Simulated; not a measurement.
## Electronic structure of MoS$_{2}$ in real space

```
Mo S
1.0
    -4.76179    2.73330    0.00000
    -1.60565   -2.76514    0.00000
     0.00000    0.00000   34.47924
Mo S
8 16
Cartesian
  -4.7744 -0.9430 3.6762
  -1.5907 -0.9271 3.6762
  -4.7759 -0.9430 23.4100
  -1.5922 -0.9270 23.4100
  -3.1917 -1.8540 11.0692
  -4.7697 0.8952 11.0692
  -4.7712 0.8953 30.8031
  -1.5874 0.9112 30.8031
  -3.1841 -1.8542 2.1132
  -4.7622 0.8950 2.1132
  -3.1856 -1.8541 21.8471
  -4.7636 0.8951 21.8471
  -1.5983 -0.9269 9.5063
  -3.1763 1.8223 9.5063
  -1.5997 -0.9269 29.2401
  -3.1778 1.8224 29.2401
  -3.1841 -1.8542 5.2391
  -4.7622 0.8950 5.2391
  -3.1856 -1.8541 24.9730
  -4.7636 0.8951 24.9730
  -1.5983 -0.9269 12.6322
  -3.1763 1.8223 12.6322
  -1.5997 -0.9269 32.3660
  -3.1778 1.8224 32.3660
```

Space group P-1; a cell that goes back to a database of computed crystals (as listed there, or changed since), not necessarily the ambient phase.

Theory: Kohn-Sham DFT of a periodic cell, PBE, built-in PAW.

Core electrons are frozen (PAW), and the valence fields are smoothed inside the atomic spheres.

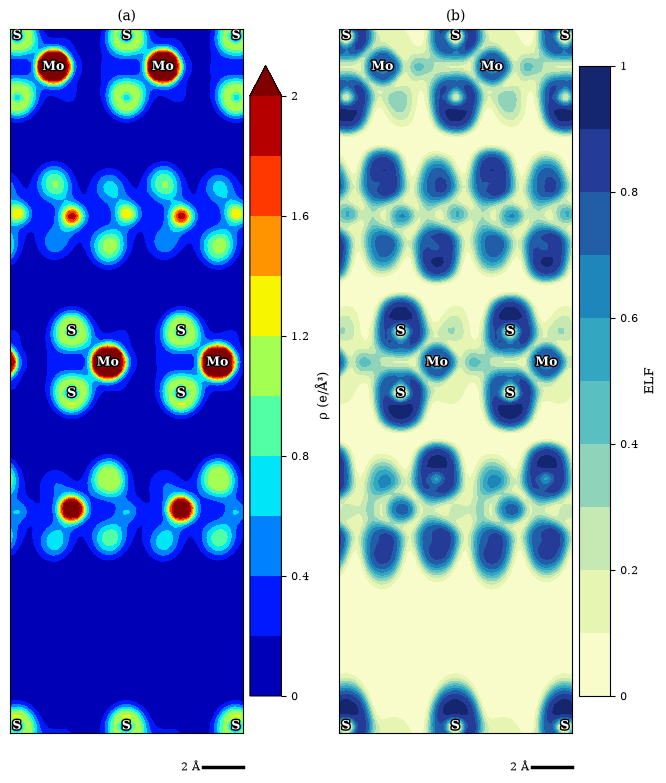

Figure 1. (a) valence electron density; (b) ELF on the (011) plane of the standardised cell.

**What do the fields say about this system?**

The section cuts through Mo and S sites. Atoms just off the plane (Mo, 0.6 Å away and S, 0.3 Å away) can leave unmarked features too. Mo–S (2.41 Å): the density is about 0.6 e/Å³ at the midpoint; the ELF peaks at about 0.85 in the valence shell of S, 0.8 Å from its nucleus, and is about 0.45 at the midpoint. The density dies away to nearly zero in the voids. The features right at Mo lie inside the PAW spheres, where the map follows smoothed inner orbitals and isn't to be read closely.

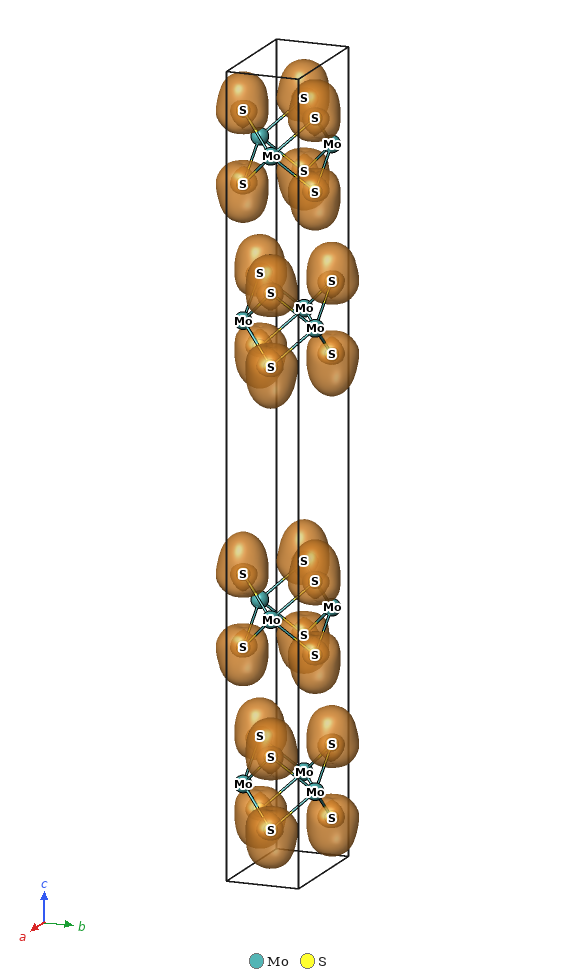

Figure 2. Isosurface of the electron localisation function at 0.7 (orange), seen slightly off an axis. Core shells and regions of very low density are left out. Sticks mark near contacts.

**What do the ELF domains correspond to?**

The surface consists of 16 regions wrapped around S (the valence shell of each), counted in one cell of 24 atoms. Any copies at cell faces, edges or corners count once.

**Does the calculation make it a metal, or give it a gap?**

It is gapped, with a Kohn–Sham gap of 1.7 eV on the k-point mesh (the band edges may lie off the mesh, which would make the gap smaller).

A run of the PBE relaxation behind this (12 atoms in its input) took 81 s of wall time on 4 threads of Arm Neoverse V2, with a peak memory of 1 GiB. Launch command: `dft run input.yaml --threads 4 --pin off --max-ram 11264MiB --backend cpu --events-out ev --progress --plain --runs-dir out`. The host was shared, so the time is rough. The program was a development build.
